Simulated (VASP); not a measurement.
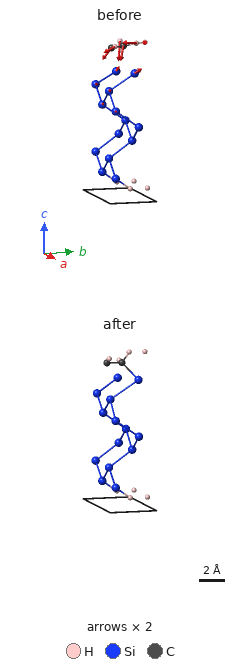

The structure of a slab of composition Si7H4C before (top) and after (bottom) a relaxation, at one scale. The red arrows give the displacements, magnified 2 times.

Style: ball-and-stick. Shown: the cell of the calculation, outlined in the plane, without the vacuum (origin shifted), slightly off an axis.

The run lets the atoms move in a fixed cell. 10 atoms are held fixed.

Theory: Kohn-Sham DFT of a periodic cell, PBE, VASP PAW PBE potentials, recommended in VASP.

Input
```
PREC = Normal ; ENCUT = 450
EDIFF = 1E-6 ; ISMEAR = 0
SIGMA = 0.05 ; LREAL = Auto
LASPH = T ; NELM = 80
ALGO = Normal ; ISIF = 2
LWAVE = F ; LCHARG = F
LDIPOL = T ; IDIPOL = 3
DIPOL = 0.5 0.5 0.502 ; GGA = PE
IBRION = 2 ; NSW = 90
EDIFFG = -0.03 ; KPAR = 4
NCORE = 2
```

Run as
```bash
cat potpaw_PBE.64/H/POTCAR potpaw_PBE.64/Si/POTCAR potpaw_PBE.64/C/POTCAR > POTCAR
mpirun -np 8 vasp_std > vasp.out
```

Question: Describe what moved and what it gained.

Answer: The relaxation stopped without meeting its thresholds, so the last structure isn't shown to be converged. After 89 geometry steps the energy has fallen by 2.584 eV per cell of the calculation. Largest force component: 4.4 eV/Å at the start, 0.44 eV/Å at the end. The atom that moves furthest is an H atom (0.84 Å at 19° to the normal (−c side)). By element the largest moves are H 0.84 Å, C 0.67 Å, Si 0.36 Å. The lattice vectors keep their values. Near-neighbour distances that change, for instance: C–Si 2.899 → 1.941 Å, H–H 0.871 → 1.657 Å, C–Si 2.388 → 1.919 Å, Si–Si 2.536 → 2.777 Å. New near contacts form, among them: C–Si (2.39 → 1.92 Å), C–Si (2.90 → 1.94 Å). Among the angles between lasting bonds that change: H–C–C 120.5° → 105.6°, H–C–C 120.5° → 111.8°, Si–Si–Si 119.1° → 112.5°.

Timing: the PBE relaxation behind this (24 atoms in its input) lasted 48 min of wall time on 8 MPI ranks of Intel Xeon Platinum 8488C (Sapphire Rapids). The host was shared, so the time is rough.
